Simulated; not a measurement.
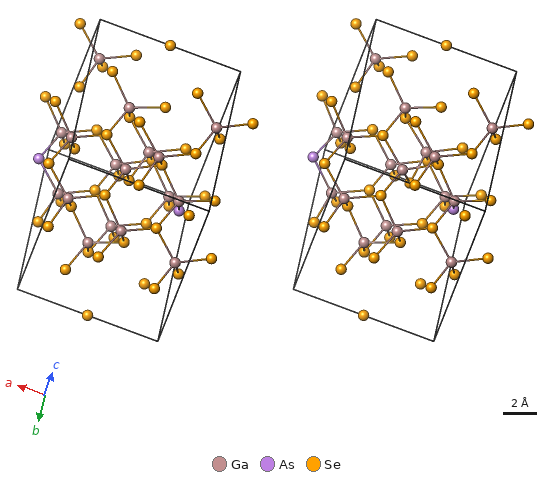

Two geometries of a defect cell of composition Ga16AsSe23, drawn at one scale. One is the start of a relaxation, the other its converged end. The picture is a ball-and-stick view of the cell of the calculation (origin shifted), seen from a free direction.

Computed with DFT PBE, scalar-relativistic, plane waves, PAW. (plane-wave cutoff 420 eV; k-point mesh 2 × 2 × 2; occupations gaussian; smearing width 0.01 eV; mesh shifted by (0.5, 0.5, 0.5); collinear spin; atoms relaxed in a fixed cell; force threshold 0.025 eV/Å; at most 45 steps)

Q: Which one is relaxed?

A: The right one is the relaxed one. Case: As on a Se site (a), charge +0, atoms relaxed at the host's cell. The largest move is that of a Se atom, 0.36 Å roughly along [−3 0 −1]. Largest moves by element: Se 0.36 Å, Ga 0.17 Å, As 0.14 Å. The cell doesn't change. Near-neighbour distances that change, for instance: As–Se 3.710 → 3.212 Å, Ga–Se 2.489 → 2.558 Å, Ga–Se 2.376 → 2.434 Å, Ga–Se 2.367 → 2.417 Å. Bond angles that change, for instance: Se–Ga–Se 110.1° → 104.9°, As–Ga–Se 111.7° → 116.7°, Se–Ga–Se 111.9° → 107.1°. After 4 accepted moves (5 points after the start) the energy has fallen by 0.139 eV per cell of the calculation. Largest force component: 0.41 eV/Å at the start, 0.014 eV/Å at the end. 1 step only repeated the SCF at the same geometry. Cost: 23 min on 4 threads of Oxide Virtual Turin-like Processor (Zen 5) (shared host), peak memory 6.9 GiB.
